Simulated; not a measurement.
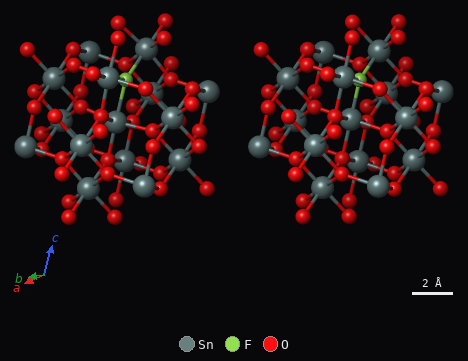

Two geometries of a defect cell of composition Sn16O31F, drawn at one scale. One is the start of a relaxation, the other its converged end. The picture is a ball-and-stick view of the atoms within 5.8 Å of the atom that moves most (axes of the cell of the calculation (origin shifted)), seen from a free direction.

Level of theory: DFT PBE, scalar-relativistic, plane waves, PAW. (plane-wave cutoff 420 eV; k-point mesh 2 × 2 × 2; occupations gaussian; smearing width 0.01 eV; mesh shifted by (0.5, 0.5, 0.5); collinear spin; atoms relaxed in a fixed cell; force threshold 0.025 eV/Å; at most 45 steps)

Which geometry has the lower energy?

Answer. The left one is the relaxed one. Case: F on a O site (f), charge +0, atoms relaxed at the host's cell. The energy falls by 0.754 eV per cell of the calculation in 3 accepted moves (4 points after the start). The largest force component goes from 2.6 to 0.017 eV/Å. 1 step only repeated the SCF at the same geometry. The largest moves, 0.15 Å, are those of Sn atoms. By element the largest moves are Sn 0.15 Å, O 0.09 Å, F 0.01 Å. The cell stays as it was. Some distances before and after: F–Sn 2.089 → 2.239 Å, F–Sn 2.093 → 2.220 Å, O–Sn 2.093 → 2.021 Å, O–Sn 2.089 → 2.061 Å. Among the angles between lasting bonds that change: O–Sn–O 180.0° → 170.3°, Sn–O–Sn 101.6° → 110.8°, O–Sn–O 180.0° → 171.3°.

A run of the PBE relaxation behind this (48 atoms in its input) took 11 min (wall time) on 4 threads of Arm Neoverse N1, with a peak memory of 3.3 GiB. Launch command: `dft run input.yaml --threads 4 --pin off --max-ram 6144MiB --backend cpu --events-out ev --progress --plain --runs-dir out`. The machine was shared, so the time is rough. The program was a development build.
